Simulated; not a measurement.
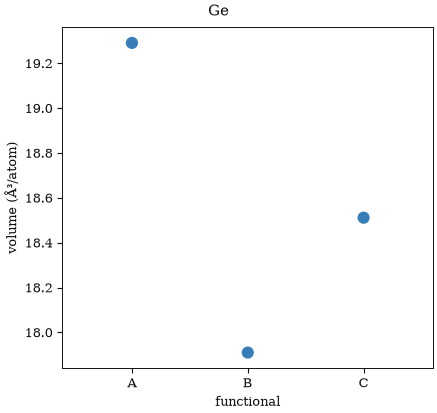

The figure shows the volume by functional for Ge, space group I4_1/amd (No. 141). The labels are replaced by letters. In alphabetical order the cases are: LDA; PBE; PBE+D3(BJ).

The cell holds 2 atoms.

Calculation: volume and cell lengths of one structure relaxed by several density functionals; plane waves with PAW datasets, Γ-centred k mesh. All runs: no spin polarisation.

```json
{"setting": "occupations", "value": "Gaussian"}
{"setting": "smearing width", "value": "0.1 eV"}
```

The space group named is that of the starting cell.

### Which letter stands for which functional?

A: PBE (19.3 Å³/atom); B: LDA (17.9 Å³/atom); C: PBE+D3(BJ) (18.5 Å³/atom).

Time and hardware: 3 of the runs behind this (inputs of 2 atoms) needed 63 to 68 s of wall time each, on one thread of Arm Neoverse V1. The hosts were shared with other jobs. The program was a development build.
